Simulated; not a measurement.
# Geometry relaxation of W (part 1 of 3)

- system: W (slab, 16 atoms in the cell)
- method: DFT PBE+D3(BJ), scalar-relativistic, plane waves, PAW, no spin polarisation

The structure derives from an entry of the Crystallography Open Database. The input holds or restrains some coordinates. It belongs to a series of runs on one base structure; here: clean slab, lower planes held. Figures and captions count atoms from 1; the log counts them from 0 in places.

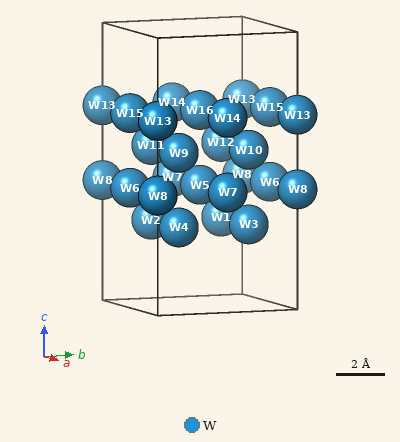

The input geometry (spheres-only view of the cell of the calculation, with the vacuum cut short, seen slightly off an axis; atoms are numbered from 1 in the order of the input). An atom can appear more than once, as a periodic image.

Key numbers:

```json
{"quantity": "outcome", "value": "converged under the restraints of the input"}
{"quantity": "electrons treated", "value": "224"}
{"quantity": "free energy", "value": "−166143.2098 eV"}
{"quantity": "work function, top face", "value": "4.02 eV"}
{"quantity": "work function, bottom face", "value": "4.16 eV"}
{"quantity": "Fermi energy", "value": "4.120 eV"}
{"quantity": "gap on the k-point mesh", "value": "none (metallic)"}
{"quantity": "final volume", "value": "828.04 Å³"}
{"quantity": "work function (upper face)", "value": "4.02 eV"}
{"quantity": "largest force (length of the vector) at the end, held atoms and coordinates included", "value": "1.845 eV/Å"}
{"quantity": "hardware", "value": "4 threads of Intel Xeon @ 2.70GHz, 189 GiB of memory available, shared host"}
{"quantity": "wall time", "value": "67 s (CPU time 4.1 min)"}
{"quantity": "peak memory", "value": "1.7 GiB"}
```

The program warns: the exchange-correlation potential is rough where the density is thin. Spin–orbit coupling is left out, which matters for W.

Input:
```yaml
crystal:
  lattice:
    - [6.3187499463, 0.0, 0.0]
    - [0.0, 6.3187499463, 0.0]
    - [0.0, 0.0, 20.7390624597]
  atoms:
    - { symbol: W, position: [0.25, 0.75, 0.3857454991] }
    - { symbol: W, position: [0.25, 0.25, 0.3857454991] }
    - { symbol: W, position: [0.75, 0.75, 0.3857454991] }
    - { symbol: W, position: [0.75, 0.25, 0.3857454991] }
    - { symbol: W, position: [0.5, 0.5, 0.4619151664] }
    - { symbol: W, position: [0.5, 0.0, 0.4619151664] }
    - { symbol: W, position: [0.0, 0.5, 0.4619151664] }
    - { symbol: W, position: [0.0, 0.0, 0.4619151664] }
    - { symbol: W, position: [0.75, 0.25, 0.5380848336] }
    - { symbol: W, position: [0.75, 0.75, 0.5380848336] }
    - { symbol: W, position: [0.25, 0.25, 0.5380848336] }
    - { symbol: W, position: [0.25, 0.75, 0.5380848336] }
    - { symbol: W, position: [0.0, 0.0, 0.6142545009] }
    - { symbol: W, position: [0.0, 0.5, 0.6142545009] }
    - { symbol: W, position: [0.5, 0.0, 0.6142545009] }
    - { symbol: W, position: [0.5, 0.5, 0.6142545009] }
basis:
  ecutwfc: 420
kpoints:
  mp_grid: { grid: [3, 3, 1] }
hamiltonian:
  xc: pbe
  dispersion: d3bj
scf:
  occupations: { method: gaussian, width: 0.1 }
output:
  forces: true
  eigenvalues: true
  write_density: true
  write_potential: true
  elf: true
  volumetric_format: npy
relax:
  adjacent_minimum: "off"
  f_tol: 0.03
  max_steps: 70
  constraints: [{ sites: [0, 1, 2, 3, 4, 5, 6, 7] }]
efield:
  axis: 3
  dipole_correction: true
  ramp_width: 0.04
```

Launch command:
```bash
dft run input.yaml --threads 4 --pin off --max-ram 10240MiB --backend cpu --events-out ev --progress --plain --runs-dir out
```

What the program printed:
```
Engine: dft, x86_64-unknown-linux-gnu
Pseudopotentials: kind: paw
Pseudopotential: W, paw, valence charge 14, recommended cutoff 420 eV (normal), W.paw
Functional definition: PBE
  parameter kappa = 0.804
  parameter beta = 0.06672455060314922
  exchange = pbe_x(kappa = kappa, mu = beta*pi^2/3)
  correlation = pbe_c(beta = beta)
Crystal: 16 atoms, lattice volume = 828.040 Å³
Basis set: ecut = 420 eV, 16217 PW (Γ), exchange–correlation on 90×90×288 points (8 copies of the dense FFT grid, shifted against one another)
Bands: 135, of which v1, the nominal top of the filled ones, is band 112 counted from 1 (111 counted from 0)
Symmetry: 32 space group operations
k-points: 3 of 9
Non-local potential: W, projectors of the file, l = 0: 3, l = 1: 2, l = 2: 2, l = 3: 1
PAW form: soft (Blöchl's): semilocal exchange-correlation on the pseudo side does not see the compensation charge
PAW one-centre angular grid: W, 590 points (default); XC on 64 Gauss nodes
Initial density: superposition of atomic densities (neutral atoms: chi_scale 0, normalization atom), corrected by the library's trained network
Initial wavefunctions: pseudopotential atomic-orbital guess
Functional: x = pbe(κ = 0.804, μ = 0.2195149727645171), c = pbe(β = 0.06672455060314922)
SCF iter   1: F=—  HF=-166142.737390 eV  |F-HF|=—  |Δ(HF+E_count)|=         —  Δρ=5.86e-3  dr2=9.97e-1  ethr=1.77e-3  p=0.000 e·Å  D=4.36e-14 V/Å  ΔV_dip=-0.00 eV  dr2_dipole=1.87e-10  V_vac-E_F(+/−)=4.43/4.43 eV  ⟨swp⟩=10.3  Hψ=2063  notcnv=0
efield: sawtooth ramp at fractional position 0.9800 (placed from the atoms, in the widest stretch of the axis that holds none; the zero of the levels goes with the place), width 0.0400; the density the first Hamiltonian is built on has a dipole p = 0.000 e·Å; the dipole correction subtracts the counter field D = 4.36e-14 V/Å, which shifts the + side's vacuum level by -0.00 eV against the − side's; the planar-averaged density in the ramp window peaks in size at 3.5e-5 e/Å³
preconditioner: auto → LDOS  [metal: Δε(μ)=0.109 eV  Ē_g=4.011 eV  σ=0.100 eV  W_gap=0.50  n_scr=138 (ndim 8)  ℏωp=12.6 eV  f_vac=0.580  D(μ)=6.99/eV (n_scr^D=28)  β→1.0]
SCF iter   2: F=—  HF=-166142.666660 eV  |F-HF|=—  |Δ(HF+E_count)|=   7.07e-2  Δρ=3.30e-3  dr2=6.23e-1  ethr=4.45e-4  p=0.000 e·Å  D=7.55e-6 V/Å  ΔV_dip=-0.00 eV  dr2_dipole=9.75e-8  V_vac-E_F(+/−)=4.17/4.17 eV  ⟨swp⟩=3.3  Hψ=679  notcnv=0  defer=35
SCF iter   3: F=—  HF=-166142.612611 eV  |F-HF|=—  |Δ(HF+E_count)|=   5.40e-2  Δρ=7.87e-4  dr2=4.55e-2  ethr=2.78e-4  p=0.000 e·Å  D=1.25e-5 V/Å  ΔV_dip=-0.00 eV  dr2_dipole=2.45e-12  V_vac-E_F(+/−)=4.24/4.24 eV  ⟨swp⟩=2.0  Hψ=541  notcnv=0  defer=35
SCF iter   4: F=—  HF=-166142.611529 eV  |F-HF|=—  |Δ(HF+E_count)|=   1.08e-3  Δρ=5.21e-4  dr2=6.86e-3  ethr=2.03e-5  p=0.000 e·Å  D=1.77e-6 V/Å  ΔV_dip=-0.00 eV  dr2_dipole=3.57e-7  V_vac-E_F(+/−)=4.19/4.19 eV  ⟨swp⟩=2.3  Hψ=516  notcnv=0  defer=35
SCF iter   5: F=—  HF=-166142.611313 eV  |F-HF|=—  |Δ(HF+E_count)|=   2.16e-4  Δρ=2.35e-4  dr2=1.61e-3  ethr=3.06e-6  p=0.000 e·Å  D=4.14e-6 V/Å  ΔV_dip=-0.00 eV  dr2_dipole=7.03e-9  V_vac-E_F(+/−)=4.16/4.16 eV  ⟨swp⟩=2.3  Hψ=539  notcnv=0  defer=31
SCF iter   6: F=—  HF=-166142.611271 eV  |F-HF|=—  |Δ(HF+E_count)|=   4.20e-5  Δρ=7.74e-5  dr2=1.57e-4  ethr=7.18e-7  p=0.000 e·Å  D=3.38e-6 V/Å  ΔV_dip=-0.00 eV  dr2_dipole=1.04e-9  V_vac-E_F(+/−)=4.15/4.15 eV  ⟨swp⟩=2.0  Hψ=489  notcnv=0  defer=31
SCF iter   7: F=—  HF=-166142.611292 eV  |F-HF|=—  |Δ(HF+E_count)|=   2.06e-5  Δρ=3.31e-5  dr2=3.38e-5  ethr=7.03e-8  p=0.000 e·Å  D=1.27e-6 V/Å  ΔV_dip=-0.00 eV  dr2_dipole=3.94e-9  V_vac-E_F(+/−)=4.14/4.14 eV  ⟨swp⟩=2.0  Hψ=471  notcnv=0  defer=31
SCF iter   8: F=-166142.611293 eV  HF=-166142.611293 eV  |F-HF|=4.01e-7  |Δ(HF+E_count)|=   1.87e-6  Δρ=6.85e-6  dr2=9.57e-7  ethr=1.00e-8  p=0.000 e·Å  D=1.41e-6 V/Å  ΔV_dip=-0.00 eV  dr2_dipole=3.60e-9  V_vac-E_F(+/−)=4.14/4.14 eV  ⟨swp⟩=29.0  Hψ=4632  notcnv=0
SCF 1 converged in 8 iterations: F = -166142.611293 eV  dr2 = 9.57e-7
  greatest PAW one-centre occupation: 1.000 electrons in one spin orbital (limit 2), on the W atom at site 7 (counted from 0), in its partial waves of l = 0
relax step   1: F+E_penalty+E_count = -166142.61129308 eV  Δ(F+E_penalty+E_count) = +0.000e0 eV  max|allowed force component| = 2.055e0 eV/Å  Δτ_max = 0.0000 Å  (8 SCF iters, dr2 threshold 2.25e-5 eV, accepted)
Initial density: handed on by an earlier stage of this run
Initial wavefunctions: those handed on with the density
SCF iter   1: F=—  HF=-166142.593306 eV  |F-HF|=—  |Δ(HF+E_count)|=         —  Δρ=1.45e-2  dr2=9.98e0  ethr=3.10e-3  p=0.000 e·Å  D=4.05e-6 V/Å  ΔV_dip=-0.00 eV  dr2_dipole=2.26e0  V_vac-E_F(+/−)=4.26/4.26 eV  ⟨swp⟩=7.3  Hψ=1051  notcnv=0  defer=16
efield: sawtooth ramp at fractional position 0.9800 (handed on by an earlier solve), width 0.0400; the density the first Hamiltonian is built on has a dipole p = 0.000 e·Å; the dipole correction subtracts the counter field D = 4.05e-6 V/Å, which shifts the + side's vacuum level by -0.00 eV against the − side's; the planar-averaged density in the ramp window peaks in size at 4.2e-6 e/Å³
preconditioner: auto → LDOS  [metal: Δε(μ)=0.014 eV  Ē_g=4.202 eV  σ=0.100 eV  W_gap=0.08  n_scr=138 (ndim 8)  ℏωp=12.6 eV  f_vac=0.591  D(μ)=29.92/eV (n_scr^D=252)  β→1.0]
SCF iter   2: F=—  HF=-166142.348563 eV  |F-HF|=—  |Δ(HF+E_count)|=   2.45e-1  Δρ=6.31e-3  dr2=1.27e0  ethr=3.10e-3  p=0.058 e·Å  D=1.26e-2 V/Å  ΔV_dip=-0.26 eV  dr2_dipole=3.47e-2  V_vac-E_F(+/−)=3.90/4.16 eV  ⟨swp⟩=2.0  Hψ=607  notcnv=0  defer=41
SCF iter   3: F=—  HF=-166142.237724 eV  |F-HF|=—  |Δ(HF+E_count)|=   1.11e-1  Δρ=2.06e-3  dr2=1.07e-1  ethr=5.69e-4  p=0.029 e·Å  D=6.44e-3 V/Å  ΔV_dip=-0.13 eV  dr2_dipole=7.84e-3  V_vac-E_F(+/−)=4.06/4.20 eV  ⟨swp⟩=2.7  Hψ=535  notcnv=0  defer=43
SCF iter   4: F=—  HF=-166142.223613 eV  |F-HF|=—  |Δ(HF+E_count)|=   1.41e-2  Δρ=4.91e-4  dr2=3.18e-3  ethr=4.78e-5  p=0.036 e·Å  D=7.84e-3 V/Å  ΔV_dip=-0.16 eV  dr2_dipole=2.25e-7  V_vac-E_F(+/−)=4.04/4.20 eV  ⟨swp⟩=3.0  Hψ=632  notcnv=0  defer=44
SCF iter   5: F=—  HF=-166142.224062 eV  |F-HF|=—  |Δ(HF+E_count)|=   4.49e-4  Δρ=1.54e-4  dr2=3.65e-4  ethr=1.42e-6  p=0.036 e·Å  D=7.88e-3 V/Å  ΔV_dip=-0.16 eV  dr2_dipole=2.06e-5  V_vac-E_F(+/−)=4.04/4.20 eV  ⟨swp⟩=3.0  Hψ=739  notcnv=0  defer=44
SCF iter   6: F=-166142.224135 eV  HF=-166142.224143 eV  |F-HF|=7.59e-6  |Δ(HF+E_count)|=   8.08e-5  Δρ=4.67e-5  dr2=3.66e-5  ethr=4.46e-8  p=0.036 e·Å  D=7.80e-3 V/Å  ΔV_dip=-0.16 eV  dr2_dipole=3.24e-6  V_vac-E_F(+/−)=4.04/4.20 eV  ⟨swp⟩=47.0  Hψ=5064  notcnv=0
the search or the solves at the SCF's close seem to have found levels that the self-consistency loop had missed (the run counts 1). By its estimate they hold under 1e-12 electrons; where the run keeps them, the occupations were computed again with them
SCF 2 converged in 6 iterations: F = -166142.224135 eV  dr2 = 3.66e-5
  greatest PAW one-centre occupation: 1.000 electrons in one spin orbital (limit 2), on the W atom at site 3 (counted from 0), in its partial waves of l = 0
relax step   2: F+E_penalty+E_count = -166142.22413492 eV  Δ(F+E_penalty+E_count) = +3.872e-1 eV  max|allowed force component| = 2.643e0 eV/Å  Δτ_max = 0.1947 Å  (6 SCF iters, dr2 threshold 1.00e-4 eV, rejected (line search))
iter 1 solved again at ethr=2.98e-4 eV; its pass at ethr=3.10e-3 eV (dr2=6.67e-1 eV) is discarded
SCF iter   1: F=—  HF=-166143.267957 eV  |F-HF|=—  |Δ(HF+E_count)|=         —  Δρ=7.14e-3  dr2=6.69e-1  ethr=2.98e-4  p=0.036 e·Å  D=7.79e-3 V/Å  ΔV_dip=-0.16 eV  dr2_dipole=6.93e-2  V_vac-E_F(+/−)=4.00/4.16 eV  ⟨swp⟩=2.0  Hψ=1485  notcnv=0  defer=28
efield: sawtooth ramp at fractional position 0.9800 (handed on by an earlier solve), width 0.0400; the density the first Hamiltonian is built on has a dipole p = 0.036 e·Å; the dipole correction subtracts the counter field D = 7.79e-3 V/Å, which shifts the + side's vacuum level by -0.16 eV against the − side's; the planar-averaged density in the ramp window peaks in size at 1.1e-6 e/Å³
preconditioner: auto → LDOS  [insulator: Δε(μ)=0.101 eV  Ē_g=4.052 eV  σ=0.100 eV  W_gap=0.53  n_scr=138 (ndim 8)  ℏωp=12.6 eV  f_vac=0.584  D(μ)=12.87/eV (n_scr^D=74)  ε∞_Penn≈10.7  β→1.0]
SCF iter   2: F=—  HF=-166143.247576 eV  |F-HF|=—  |Δ(HF+E_count)|=   2.04e-2  Δρ=2.99e-3  dr2=2.07e-1  ethr=2.98e-4  p=0.017 e·Å  D=3.74e-3 V/Å  ΔV_dip=-0.08 eV  dr2_dipole=4.61e-3  V_vac-E_F(+/−)=4.10/4.18 eV  ⟨swp⟩=2.3  Hψ=621  notcnv=0  defer=28
SCF iter   3: F=—  HF=-166143.210279 eV  |F-HF|=—  |Δ(HF+E_count)|=   3.73e-2  Δρ=1.11e-3  dr2=3.55e-2  ethr=9.25e-5  p=0.036 e·Å  D=7.86e-3 V/Å  ΔV_dip=-0.16 eV  dr2_dipole=5.59e-4  V_vac-E_F(+/−)=4.01/4.17 eV  ⟨swp⟩=2.7  Hψ=673  notcnv=0  defer=28
SCF iter   4: F=—  HF=-166143.205031 eV  |F-HF|=—  |Δ(HF+E_count)|=   5.25e-3  Δρ=2.59e-4  dr2=2.27e-3  ethr=1.58e-5  p=0.033 e·Å  D=7.18e-3 V/Å  ΔV_dip=-0.15 eV  dr2_dipole=1.14e-6  V_vac-E_F(+/−)=4.02/4.17 eV  ⟨swp⟩=2.7  Hψ=595  notcnv=0  defer=33
SCF iter   5: F=—  HF=-166143.204892 eV  |F-HF|=—  |Δ(HF+E_count)|=   1.39e-4  Δρ=8.82e-5  dr2=1.72e-4  ethr=1.01e-6  p=0.032 e·Å  D=6.98e-3 V/Å  ΔV_dip=-0.14 eV  dr2_dipole=1.11e-5  V_vac-E_F(+/−)=4.02/4.16 eV  ⟨swp⟩=2.7  Hψ=535  notcnv=0  defer=33
SCF iter   6: F=—  HF=-166143.204927 eV  |F-HF|=—  |Δ(HF+E_count)|=   3.46e-5  Δρ=3.93e-5  dr2=2.56e-5  ethr=7.70e-8  p=0.032 e·Å  D=6.98e-3 V/Å  ΔV_dip=-0.14 eV  dr2_dipole=1.56e-7  V_vac-E_F(+/−)=4.02/4.16 eV  ⟨swp⟩=2.7  Hψ=615  notcnv=0  defer=33
SCF iter   7: F=—  HF=-166143.205055 eV  |F-HF|=—  |Δ(HF+E_count)|=   1.28e-4  Δρ=1.48e-5  dr2=3.02e-6  ethr=1.14e-8  p=0.032 e·Å  D=6.96e-3 V/Å  ΔV_dip=-0.14 eV  dr2_dipole=3.61e-8  V_vac-E_F(+/−)=4.02/4.16 eV  ⟨swp⟩=2.7  Hψ=552  notcnv=0  defer=38
SCF iter   8: F=—  HF=-166143.205057 eV  |F-HF|=—  |Δ(HF+E_count)|=   2.13e-6  Δρ=4.08e-6  dr2=3.64e-7  ethr=1.35e-9  p=0.032 e·Å  D=6.95e-3 V/Å  ΔV_dip=-0.14 eV  dr2_dipole=7.64e-9  V_vac-E_F(+/−)=4.02/4.16 eV  ⟨swp⟩=2.3  Hψ=549  notcnv=0  defer=38
SCF iter   9: F=-166143.205057 eV  HF=-166143.205057 eV  |F-HF|=5.88e-8  |Δ(HF+E_count)|=   2.40e-7  Δρ=1.44e-6  dr2=8.01e-8  ethr=4.46e-11  p=0.032 e·Å  D=6.95e-3 V/Å  ΔV_dip=-0.14 eV  dr2_dipole=8.38e-10  V_vac-E_F(+/−)=4.02/4.16 eV  ⟨swp⟩=24.7  Hψ=3840  notcnv=0
the search or the solves at the SCF's close seem to have found levels that the self-consistency loop had missed (the run counts 1). By its estimate they hold under 1e-12 electrons; where the run keeps them, the occupations were computed again with them
SCF 3 converged in 9 iterations: F = -166143.205057 eV  dr2 = 8.01e-8
relax step   3: F+E_penalty+E_count = -166143.20505692 eV  Δ(F+E_penalty+E_count) = -5.938e-1 eV  max|allowed force component| = 1.625e-1 eV/Å  Δτ_max = 0.0948 Å  (9 SCF iters, accepted)
```
